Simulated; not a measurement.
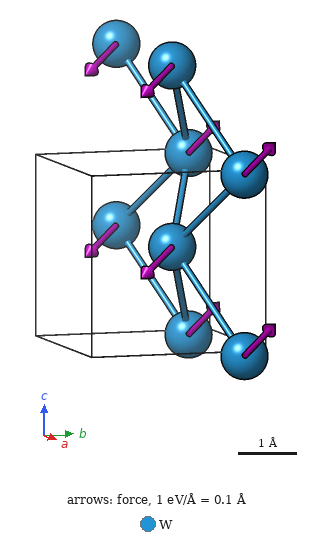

Starting geometry of solid W (set up in P-1) with the computed forces as purple arrows. Style: ball-and-stick. Shown: the cell of the calculation, slightly off an axis.

Case: all atoms moved at random, sigma 0.4 Å for each component; relaxed back.

All numbers below come from DFT r2SCAN, scalar-relativistic, plane waves, PAW. Settings: plane-wave cutoff 500 eV; k-point mesh 10 × 10 × 10; occupations gaussian; smearing width 0.15 eV; no spin polarisation; cell and atoms relaxed; force threshold 0.01 eV/Å; at most 80 steps.

Q: What follows when this structure is relaxed?

A: It isn't relaxed: the largest force vector, on W atoms, is 10.87 eV/Å. The atoms end up moving mostly along the starting forces (cosine between the two patterns 0.87). After 4 accepted moves (6 points after the start) the energy has fallen by 2116 meV per atom. Largest force component: 7.7 eV/Å at the start, 0.00041 eV/Å at the end. Pressure: 62.92 GPa at the start and 0.00 GPa at the end. The line search rejected the trial step at point 3 of the run, counted from 0. At 1 point the geometry stayed and the basis and grid were re-selected for the new cell (energy shift of less than 0.05 meV per atom at most each time). The largest moves, 0.44 Å, are those of W atoms. The lattice vectors keep their values. Near-neighbour distances that change, for instance: W–W 3.465 → 2.744 Å, W–W 2.140 → 2.744 Å, W–W 3.335 → 2.744 Å, W–W 3.284 → 2.744 Å. New near contacts form: W–W (3.33 → 2.74 Å), W–W (3.46 → 2.74 Å). Bond angles that change, for instance: W–W–W 142.9° → 109.5°, W–W–W 141.6° → 109.5°, W–W–W 90.0° → 70.5°. The space group (tolerance 0.01 Å) goes from P-1 (No. 2) to Im-3m (No. 229).

Time and hardware: the r2SCAN cell relaxation behind this (2 atoms in its input) took 4.3 min on one thread of Arm Neoverse V1, with a peak memory of 0.7 GiB. The command was `dft run input.yaml --threads 1 --pin off --max-ram 2560MiB --backend cpu --events-out ev --progress --plain --runs-dir out`. The host was shared, so the time is rough. The program was a development build.
